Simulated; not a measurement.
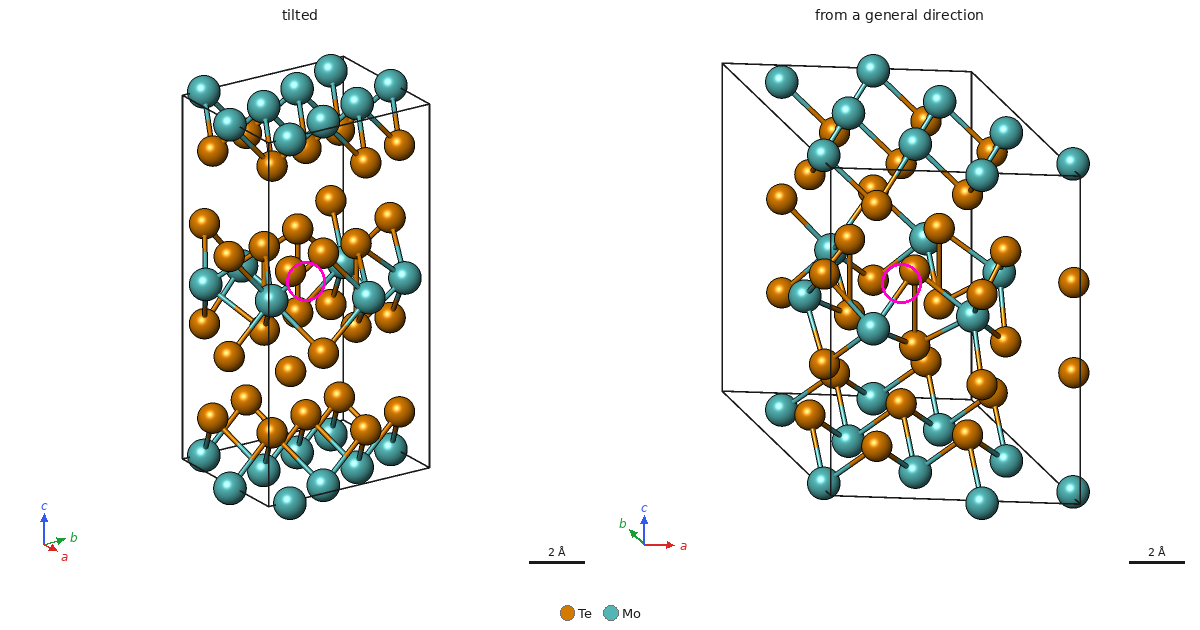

This ball-and-stick model is shown slightly off an axis and from a general direction. Atoms at the boundary of the supercell (the box) are drawn once for each face, edge or corner they touch. The host is Te2Mo, in a cell of 42 sites, and the cell carries a charge of -2. A ring marks the defect's site.

Where does the cell differ from the host, and how?

A molybdenum vacancy. Around the empty site lie six Te at about 2.5 Å.

The atoms were relaxed in the host's cell with the program, DFT PBE+D3(BJ), scalar-relativistic, plane waves, PAW.

Time and hardware: the PBE+D3(BJ) relaxation behind this took 1.7 min of wall time on 4 threads of Intel Xeon 6975P-C (Granite Rapids). Shared machine; development build.
